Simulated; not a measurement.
# Calculations on MoSe₂

## 1. Relaxation

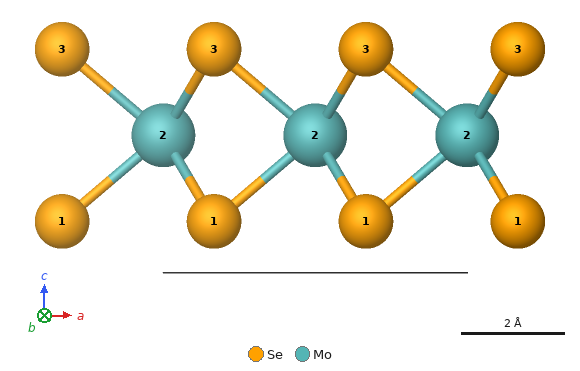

A slab of composition MoSe₂, before the relaxation. The picture is a ball-and-stick view of the 2 × 2 repeat of the cell, outlined in the plane, without the vacuum, seen along the b axis.

Case: biaxial strain +0.040, atoms relaxed.

All numbers below come from DFT PBE+D3(BJ), scalar-relativistic, plane waves, PAW.

The input:
```yaml
crystal:
  lattice:
    - [3.4135032713, 0.0, 0.0]
    - [-1.7067516356, 2.9561805488, 0.0]
    - [0.0, 0.0, 32.683186911]
  atoms:
    - { symbol: Se, position: [0.3333333333, 0.6666666667, 0.4487373152] }
    - { symbol: Mo, position: [0.0, 0.0, 0.4999881941] }
    - { symbol: Se, position: [0.3333333333, 0.6666666667, 0.5512411578] }
  periodic: [true, true, false]
basis:
  ecutwfc: 420
kpoints:
  mp_grid: { grid: [12, 12, 1] }
  band_path:
    path:
      - [0, 0, 0]
      - [0.5, 0, 0]
      - [0.3333333333333, 0.3333333333333, 0]
      - [0, 0, 0]
    npoints: 8
hamiltonian:
  xc: pbe
  dispersion: d3bj
scf:
  occupations: { method: gaussian, width: 0.02 }
output:
  forces: true
  stress: true
  eigenvalues: true
  write_density: true
  write_potential: true
  elf: true
  volumetric_format: npy
relax:
  adjacent_minimum: "off"
  f_tol: 0.01
  max_steps: 40
```

Command:
```bash
dft run input.yaml --threads 2 --pin off --max-ram 5120MiB --backend cpu --events-out ev --progress --plain --runs-dir out
```

What does the optimiser find from here?

After 2 accepted moves (3 points after the start) the energy has fallen by 29.7 meV per cell of the calculation. Largest force component: 0.66 eV/Å at the start, 0.00011 eV/Å at the end. The line search rejected the trial step at point 1 of the run, counted from 0. The largest moves, 0.044 Å, are those of Se1 and Se3. Se1 goes along the normal (+c). Mo stays in place. The cell doesn't change. Near-neighbour distances that change, for instance: Mo2–Se3 2.586 → 2.558 Å. The run took 14 s on 2 threads of AMD EPYC 9R45 96-Core Processor (Zen 5) (shared host), peak memory 0.69 GiB.

Step by step:

| step | E − E(0), meV/atom | largest force component, eV/Å | note |
| --- | --- | --- | --- |
| 0 | 0.00 | 0.6634 |  |
| 1 | 19.78 | 1.2751 | rejected |
| 2 | -9.87 | 0.0358 |  |
| 3 | -9.90 | 0.0001 |  |

## 2. Relaxation

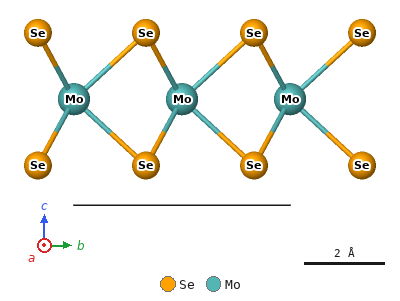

This is the input geometry for a relaxation of a slab of composition MoSe2. The picture is a ball-and-stick view of the 2 × 2 repeat of the cell, outlined in the plane, without the vacuum, seen along the a axis.

Case: biaxial strain -0.040, atoms relaxed.

These are results of DFT PBE+D3(BJ), scalar-relativistic, plane waves, PAW, not measurements.

The input:
```yaml
crystal:
  lattice:
    - [3.1509260966, 0.0, 0.0]
    - [-1.5754630483, 2.7287820451, 0.0]
    - [0.0, 0.0, 32.683186911]
  atoms:
    - { symbol: Se, position: [0.3333333333, 0.6666666667, 0.4487373152] }
    - { symbol: Mo, position: [0.0, 0.0, 0.4999881941] }
    - { symbol: Se, position: [0.3333333333, 0.6666666667, 0.5512411578] }
  periodic: [true, true, false]
basis:
  ecutwfc: 420
kpoints:
  mp_grid: { grid: [12, 12, 1] }
  band_path:
    path:
      - [0, 0, 0]
      - [0.5, 0, 0]
      - [0.3333333333333, 0.3333333333333, 0]
      - [0, 0, 0]
    npoints: 8
hamiltonian:
  xc: pbe
  dispersion: d3bj
scf:
  occupations: { method: gaussian, width: 0.02 }
output:
  forces: true
  stress: true
  eigenvalues: true
  write_density: true
  write_potential: true
  elf: true
  volumetric_format: npy
relax:
  adjacent_minimum: "off"
  f_tol: 0.01
  max_steps: 40
```

Command:
```bash
dft run input.yaml --threads 2 --pin off --max-ram 5120MiB --backend cpu --events-out ev --progress --plain --runs-dir out
```

**Where does the relaxation end?**

The largest moves, 0.049 Å, are those of Se1 and Se3. Se1 goes along the normal (−c). Mo stays in place. The cell doesn't change. Among the contacts that change: Mo2–Se3 2.473 → 2.507 Å. After 3 accepted moves (4 points after the start) the energy has fallen by 42.7 meV per cell of the calculation. The largest force component goes from 0.89 to 0.00012 eV/Å. 1 step only repeated the SCF at the same geometry.

## 3. A change

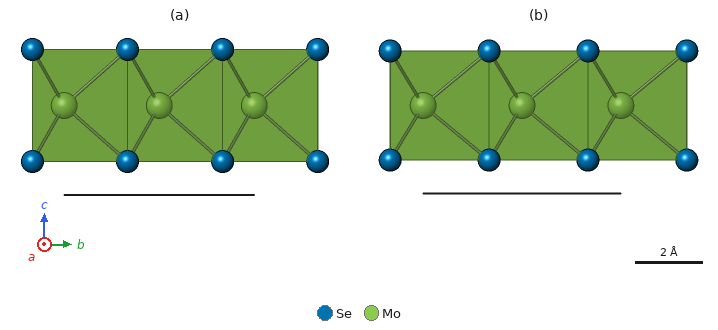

Left: a slab of composition MoSe$_{2}$ (cut from the R3m phase). Right: the same structure after one change, at the same scale. The picture is a polyhedral view of the 2 × 2 repeat of the cell, outlined in the plane, without the vacuum, seen along the a axis.

These are results of DFT PBE+D3(BJ), scalar-relativistic, plane waves, PAW, not measurements. Set-up: plane-wave cutoff 420 eV; k-point mesh 12 × 12 × 1; occupations gaussian; smearing width 0.02 eV; no spin polarisation.

> What was changed?

The sheet is strained in its plane (biaxially) by +4.0 %. The atoms are relaxed.

> How do the computed properties respond?

In the plane the drawn cell goes a 6.564 → 6.827 Å (+4.0 %), b 6.564 → 6.827 Å (+4.0 %). The largest moves relative to the cell and the layer's centre, 0.044 Å, are those of Se atoms. Mo stays in place. Among the bonded contacts that change: Mo–Se 2.529 → 2.558 Å. The space group stays P-6m2 (No. 187). Energy change: +40.2 meV per atom.
